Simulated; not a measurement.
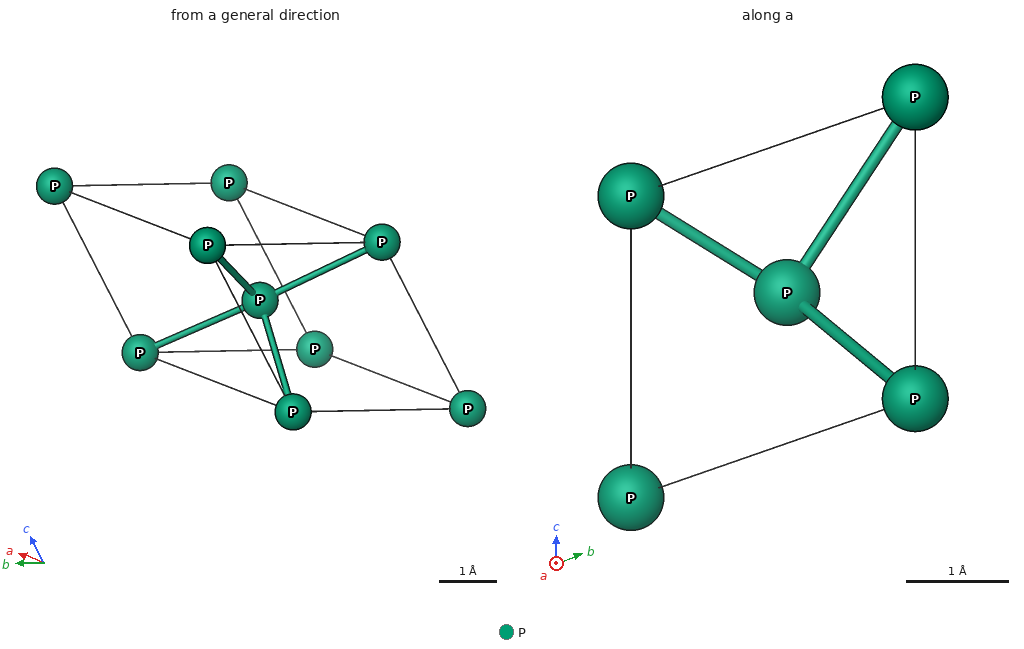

The crystal in a ball-and-stick representation, seen from a general direction and along the a axis. The edges of the unit cell are marked.

Cell parameters: a = 3.41 Å, b = 3.41 Å, c = 3.41 Å, α = 60.66°, β = 60.66°, γ = 60.60°.

**How many atoms does the cell contain?**

2 (phosphorus), counting shared atoms by their share.

**Which higher symmetry does the arrangement come close to?**

Strictly the space group is C2/c (No. 15, within 0.01 Å). It is a distorted form of a primitive cubic structure, space group Pm-3m (No. 221) within 0.45 Å: simple cubic (α-Po type).

Origin of the cell: a structure listed in the Materials Project. The cell was then strained or its atoms displaced on purpose. It was the input of a calculation with the program.

Timing: the PBE+D3(BJ) single point behind this (2 atoms in its input) took 90 s of wall time on one thread (processor not recorded). The program was a development build.
